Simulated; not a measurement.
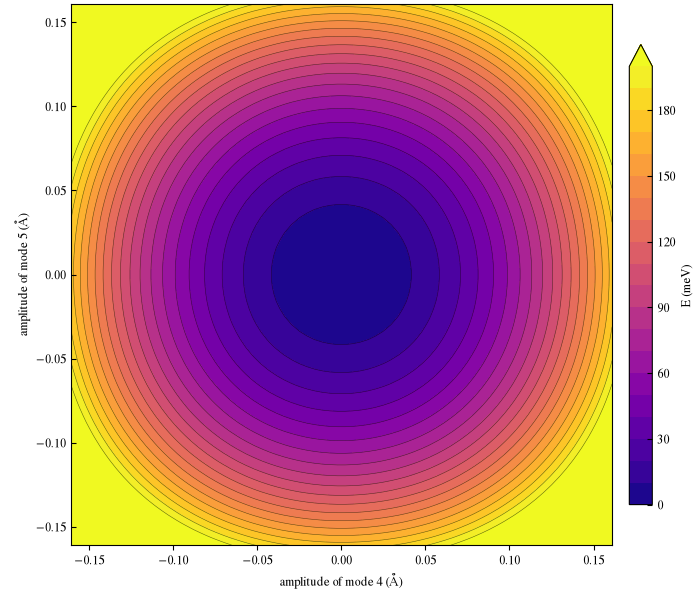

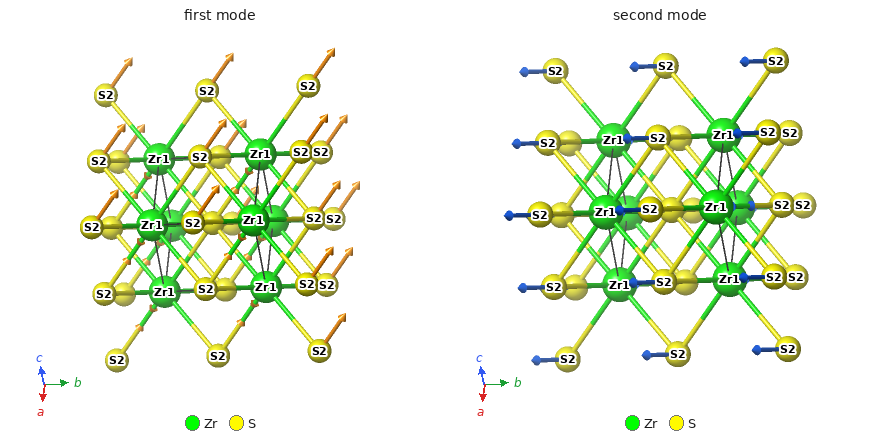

Energy landscape of ZrS (Fm-3m, No. 225; 2 atoms in the cell). The energy is mapped over two normal modes frozen in (zone-centre modes of the 2-atom cell of this scan). First axis: amplitude of mode 4 (269 cm⁻¹), largest displacement. Second axis: amplitude of mode 5 (269 cm⁻¹), largest displacement. Nothing is relaxed (the cell and all other modes fixed). The grid has 7 × 7 points; 10 points were computed and 39 follow by symmetry. Points are written as (first, second). Energies are in meV per cell, from the lowest grid point. Method: DFT LDA, scalar-relativistic, plane waves, PAW. Settings: cutoff 420 eV, k-mesh 16×16×16, gaussian smearing 0.15 eV, no spin polarisation.

The picture shows filled contours, one colour for all values above the top of the scale. Between grid points the surface is interpolated. The second picture is the structure at the lowest point

### Summarise what can be read from the map.

The lowest grid point is at (0.000 Å, 0.000 Å). No other kind of well shows on this grid. The highest grid point, (−0.161 Å, −0.161 Å), lies 349 meV above the lowest.

The whole map (10 points run) took 9.7 min on 1 thread of Arm Neoverse N1, with other jobs on the host.

PAW datasets: the set soft_1.
